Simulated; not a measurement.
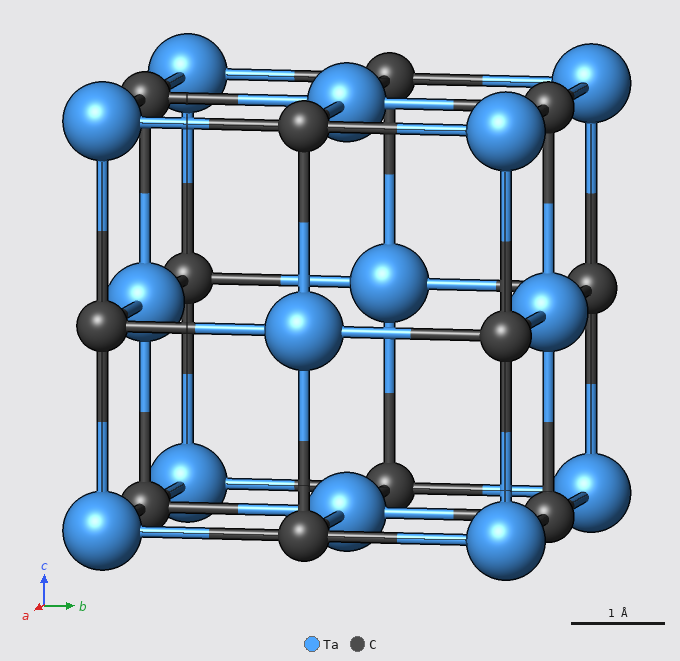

We look at a ball-and-stick model of the crystal slightly off an axis. The frame is the conventional unit cell; atoms at its boundary are shown with their periodic copies. Cell: a = 4.44 Å, b = 4.44 Å, c = 4.44 Å, α = 90.00°, β = 90.00°, γ = 90.00°.

The structure was taken from a structure listed in the Materials Project. Earlier steps of the study may have refined or changed the cell and positions. An electronic-structure calculation with the program was run on it.

**Give a description of the structure.**

The material is Ta4C3. The structure has Pm-3m (No. 221) symmetry and a primitive cubic lattice. Cell content: 4 Ta, 3 C, that is 1 formula unit. About every C there are six Ta in an octahedral arrangement at about 2.2 Å. Ta takes two kinds of site: 3c with four C in a square planar arrangement at about 2.2 Å; 1a with six C in an octahedral arrangement at about 2.2 Å. Not all metal-metal contacts are counted. The bonds build a three-dimensional framework.

The calculation used an electronic-structure code, DFT PBE, scalar-relativistic, plane waves, PAW, with plane waves up to 420 eV, k-points on an 8×8×8 grid, Gaussian smearing of 0.1 eV, no spin polarisation.

**What is the band gap, if any?**

A metal: bands cross the Fermi level.

**Predict the Bader charges.**

Ta +1.29 to +1.97 e; C -1.94 e.

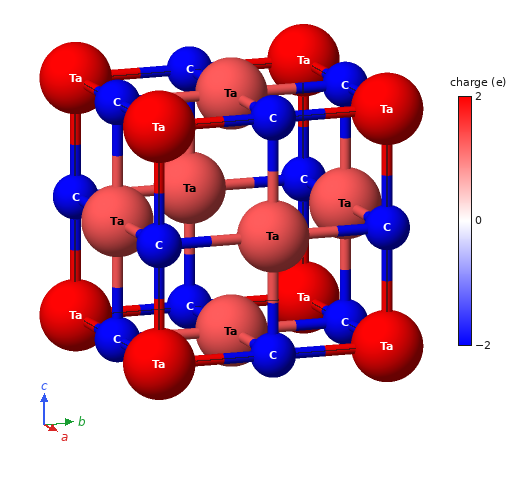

The atoms coloured by those charges. The run's cell of 7 atoms is drawn.

**Is this an equilibrium geometry for the method given?**

Yes. All forces vanish to within 0.01 eV/Å. The pressure is 0.0 GPa, close to zero.

Time and hardware: a run of the PBE single point behind this (7 atoms in its input) needed 2.6 min of wall time on 2 threads of Intel Xeon at 2.5 GHz (Skylake/Cascade Lake), with a peak memory of 0.5 GiB. The command was `dft run input.yaml --threads 2 --pin off --max-ram 5120MiB --backend cpu --events-out ev --progress --plain --runs-dir out`. The host was shared, and the program was a development build.
